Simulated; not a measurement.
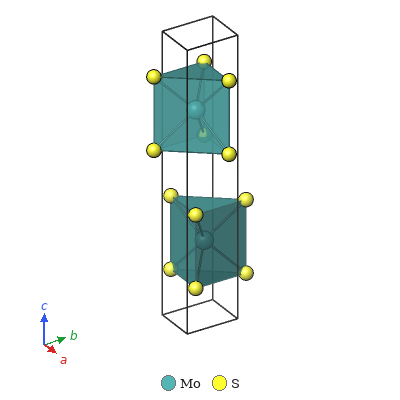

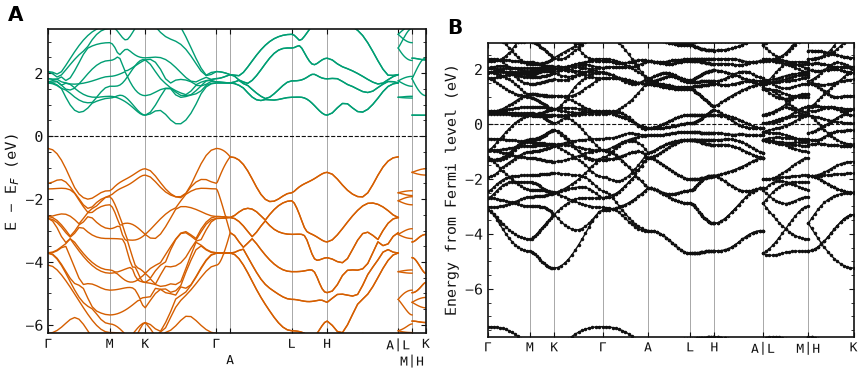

The first picture shows a structure, the second two computed band structures of different materials (energies from the Fermi level, put mid-gap where there is a gap). The structure was calculated with DFT PBE+D3(BJ), scalar-relativistic, plane waves, PAW, no spin polarisation.

> Which plot belongs to the structure shown?

A. The structure is MoS$_{2}$, space group P6_3/mmc (No. 194), 6 atoms in the cell, and the calculation gives a gap of 0.8 eV. The other plot: B is Ti$_{3}$Sn, space group P6_3/mmc (No. 194), 8 atoms in the cell (PBE, metal).

Timing: of two timed runs behind this, the shorter needed 61 s of wall time and the longer 94 s, on 1 to 2 threads of Arm Neoverse V1 or Arm Neoverse V2. Shared hosts; development build.
